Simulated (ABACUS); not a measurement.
System: zincblende HgS, space group F-43m, 2 atoms in the primitive cell. The cell is scaled uniformly. ABACUS 3.10.1; PBEsol, PseudoDojo NC SR 0.4.1 PBEsol standard, no spin polarisation, no spin-orbit coupling, 8×8×8 k mesh, 898 eV cutoff, Fermi-Dirac smearing of 0.05 eV.

At 25.05 Å³/atom the lowest conduction levels at the points plotted lie −0.56 eV (Γ), 1.50 eV (L) and 3.26 eV (K) above the valence top at Γ.

Q: How does each level move from 23.54 Å³/atom to 26.55 Å³/atom?

A: Γ falls by 0.14 eV, L falls by 0.04 eV and K falls by 0.14 eV. Straight lines against ln V have slopes of −1.2 eV at Γ, −0.3 eV at L and −1.2 eV at K. The lowest is the one at Γ, over the whole range.

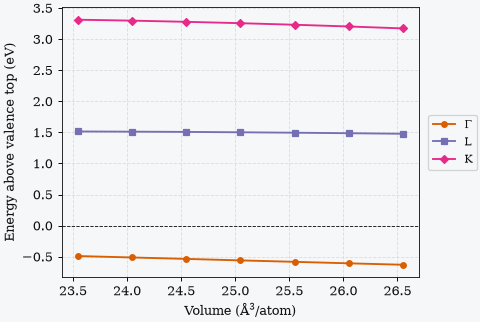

Lowest conduction level at each named k point, counted from the valence-band top at Γ. A negative value at Γ means that the s-like level, then filled, lies under the p-like triplet: the bands are inverted and there is no gap.

| volume | Γ (eV) | L (eV) | K (eV) | pressure (GPa) |
| --- | --- | --- | --- | --- |
| 23.54 Å³/atom | −0.49 | 1.51 | 3.31 | 5.3 |
| 24.05 Å³/atom | −0.51 | 1.51 | 3.30 | 3.6 |
| 24.55 Å³/atom | −0.53 | 1.51 | 3.28 | 2.0 |
| 25.05 Å³/atom | −0.56 | 1.50 | 3.26 | 0.7 |
| 25.55 Å³/atom | −0.58 | 1.49 | 3.23 | −0.5 |
| 26.05 Å³/atom | −0.61 | 1.49 | 3.20 | −1.6 |
| 26.55 Å³/atom | −0.63 | 1.48 | 3.17 | −2.6 |

Spin-orbit coupling is left out, which matters for Hg. The usual form of HgS is cinnabar. Whether the bands of zincblende HgS are inverted is disputed; GW and measurements point to a positive gap. X is left out: the lowest level there has a kink along the series, as when two levels cross.

Time and hardware: 7 timed runs behind this (PBEsol equation of state; inputs of 2 atoms) needed 4.6 to 5.5 s of wall time each (median 5.5 s), on 4 MPI ranks of Intel Xeon 6975P-C (Granite Rapids). Launch command: `OMP_NUM_THREADS=1 mpirun -np 4 abacus > log`. The hosts were shared with other jobs.
